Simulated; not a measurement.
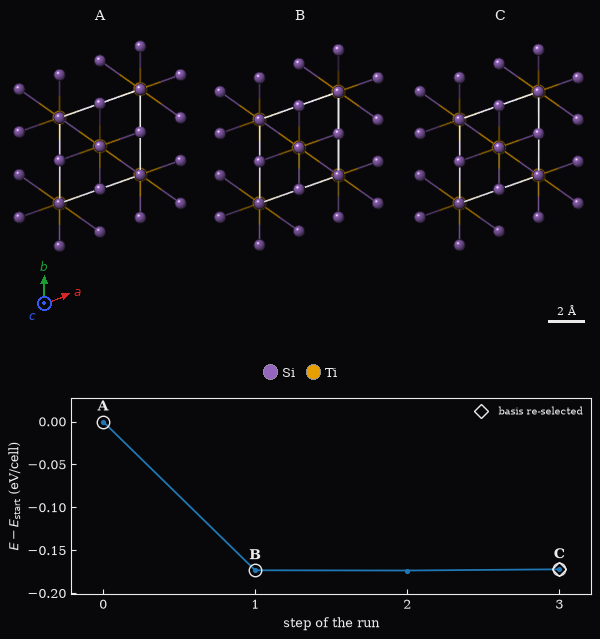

Frames of a relaxation of solid TiSi₃ (set up in Pm-3m), marked on the history of the run. The picture is a ball-and-stick view of the cell of the calculation, seen along the c axis.

Case: 6 of 8 Ti sites taken by Si, cell and atoms relaxed.

All numbers below come from DFT r2SCAN, scalar-relativistic, plane waves, PAW.

Input
```yaml
crystal:
  lattice:
    - [-3.8871833105, 3.8871833105, 0.0]
    - [-3.8871833105, 0.0, 3.8871833105]
    - [0.0, 3.8871833105, 3.8871833105]
  atoms:
    - { symbol: Si, position: [0.0, 0.0, 0.0] }
    - { symbol: Si, position: [0.5, 0.0, 0.0] }
    - { symbol: Si, position: [0.0, 0.5, 0.0] }
    - { symbol: Ti, position: [0.0, 0.0, 0.5] }
    - { symbol: Ti, position: [0.5, 0.5, 0.0] }
    - { symbol: Si, position: [0.5, 0.0, 0.5] }
    - { symbol: Si, position: [0.0, 0.5, 0.5] }
    - { symbol: Si, position: [0.5, 0.5, 0.5] }
basis:
  ecutwfc: 500
kpoints:
  mp_grid: { grid: [8, 8, 8] }
hamiltonian:
  xc: r2scan
scf:
  occupations: { method: gaussian, width: 0.1 }
output:
  forces: true
  stress: true
  eigenvalues: true
relax:
  adjacent_minimum: "off"
  f_tol: 0.015
  max_steps: 60
  cell: { stress_tol: 0.15 }
```

Run as
```bash
dft run input.yaml --threads 1 --pin off --max-ram 2560MiB --backend cpu --events-out ev --progress --plain --runs-dir out
```

**What happens along the run?**

No atom moves by more than 0.005 Å relative to the cell. The drawn cell changes as follows: a = b = c 5.497 → 5.379 Å (−2.1 %); the volume changes by −6.3 %. Some distances before and after: Si1–Ti4 2.749 → 2.690 Å. The space group stays Pm-3m (No. 221). The energy falls by 0.172 eV per cell of the calculation in 2 accepted moves (3 points after the start). All forces vanish by symmetry, so only the cell relaxes. Pressure: −6.98 GPa at the start and −0.05 GPa at the end. At 1 point the geometry stayed and the basis and grid were re-selected for the new cell (energy shift of 1.4 meV per cell of the calculation at most each time). Energy changes below include the shifts from bases selected anew. From step 0 to 1: volume −6.6 %, energy −0.173 eV per cell of the calculation. From step 1 to 3: volume +0.3 %, energy +1.1 meV per cell of the calculation.

```csv
step,"E − E(0), meV/atom","pressure, GPa","volume, Å³/atom",note
0,0.00,-6.98,14.684,
1,-21.66,0.35,13.716,
2,-21.69,-0.04,13.759,
3,-21.52,-0.05,13.759,"same geometry, new basis"
```

The r2SCAN cell relaxation behind this (8 atoms in its input) took 1.8 min of wall time on one thread of AMD EPYC 7R43 (Zen 3), with a peak memory of 0.89 GiB. The host was shared with other jobs. The program was a development build.
